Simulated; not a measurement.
Structure data:

```
Ga P
1.0
     3.85409    0.00000    0.00000
    -1.92704    3.33774    0.00000
     0.00000    0.00000   28.32163
Ga P
9 9
Direct
  0.33333 0.66667 0.04168
  0.00000 0.00000 0.26390
  0.66667 0.33333 0.15279
  0.00000 0.00000 0.37501
  0.66667 0.33333 0.59723
  0.33333 0.66667 0.48612
  0.66667 0.33333 0.70834
  0.33333 0.66667 0.93057
  0.00000 0.00000 0.81946
  0.33333 0.66667 0.29168
  0.00000 0.00000 0.18057
  0.66667 0.33333 0.06946
  0.00000 0.00000 0.62501
  0.66667 0.33333 0.51390
  0.33333 0.66667 0.40279
  0.66667 0.33333 0.95834
  0.33333 0.66667 0.84723
  0.00000 0.00000 0.73612
```

Q: What would you see if this were drawn?

A: Its composition is GaP. It belongs to space group R3m (No. 160) and has a rhombohedral (trigonal R) lattice. Cell content 9 Ga, 9 P; Z = 9. Ga takes three kinds of site: 3a with three P in a trigonal pyramidal arrangement at 2.36 Å; 3a with four P in a tetrahedral arrangement at 2.36 Å; 3a with four P in a tetrahedral arrangement at 2.36 Å. P takes three kinds of site: 3a with three Ga in a trigonal pyramidal arrangement at 2.36 Å; 3a with four Ga in a tetrahedral arrangement at 2.36 Å; 3a with four Ga in a tetrahedral arrangement at 2.36 Å. The contacts within bonding distance build GaP layers parallel to (001).

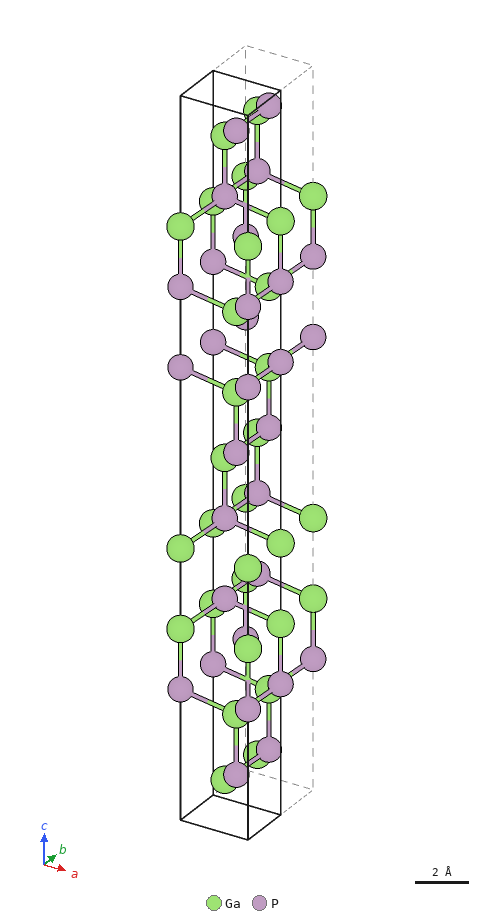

Ball-and-stick representation of a periodic structure, projected slightly off an axis. Solid lines give the conventional unit cell, repeated here 1×2×1 times. Colours: gallium green, phosphorus pink.

The structure comes from a structure as deposited in the Crystallography Open Database. The cell was then strained or its atoms displaced on purpose. It went into a calculation with the program.

Time and hardware: the PBE single point behind this (6 atoms in its input) took 20 s of wall time on 2 threads of Arm Neoverse V1, with a peak memory of 0.46 GiB. Command: `dft run input.yaml --threads 2 --pin off --max-ram 5120MiB --backend cpu --events-out ev --progress --plain --runs-dir out`. The host was shared, and the program was a development build.
